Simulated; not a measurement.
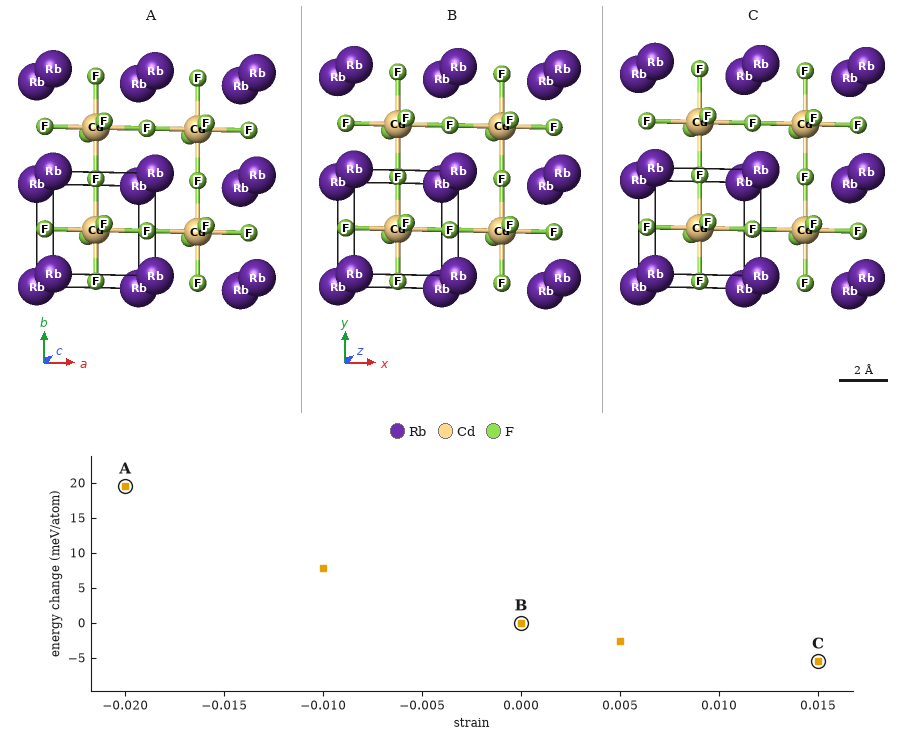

Energy scan for crystalline RbCdF$_{3}$ (Pm-3m), in which the cell is strained equally along x and y, with the atoms kept at their fractional coordinates. x, y and z are the Cartesian axes of the input. The lettered frames are marked on the plot. Style: ball-and-stick. Shown: the cell of the calculation, repeated 2 × 2 × 1 with one cell outlined, along the c axis, with a slight tilt.

Method: DFT PBE, scalar-relativistic, plane waves, PAW. (plane-wave cutoff 420 eV; k-point mesh 6 × 6 × 6; occupations gaussian; smearing width 0.05 eV; no spin polarisation). Energies (free energies at the smearing named) are counted from the cell as listed in its source, which wasn't relaxed.

### Describe the profile.

The lowest computed point lies at the strain 0.015 (−5.5 meV/atom). The energy is still falling at the end of the range, so the minimum along this coordinate lies there or beyond. The end points stand at 19.6 meV/atom (−0.02) and −5.5 meV/atom (0.015). The unrelaxed reference is under a pressure of 2.8 GPa, which tilts the curve. The distortion takes the space group from Pm-3m to P4/mmm. At the strain −0.02 the cell of the drawing goes a 4.425 → 4.336 Å, b 4.425 → 4.336 Å.

Timing: 5 of the runs behind this (PBE single point; inputs of 5 atoms) needed 3.1 to 6.5 s of wall time each (median 6.1 s), on one thread (processor not recorded). The program was a development build.
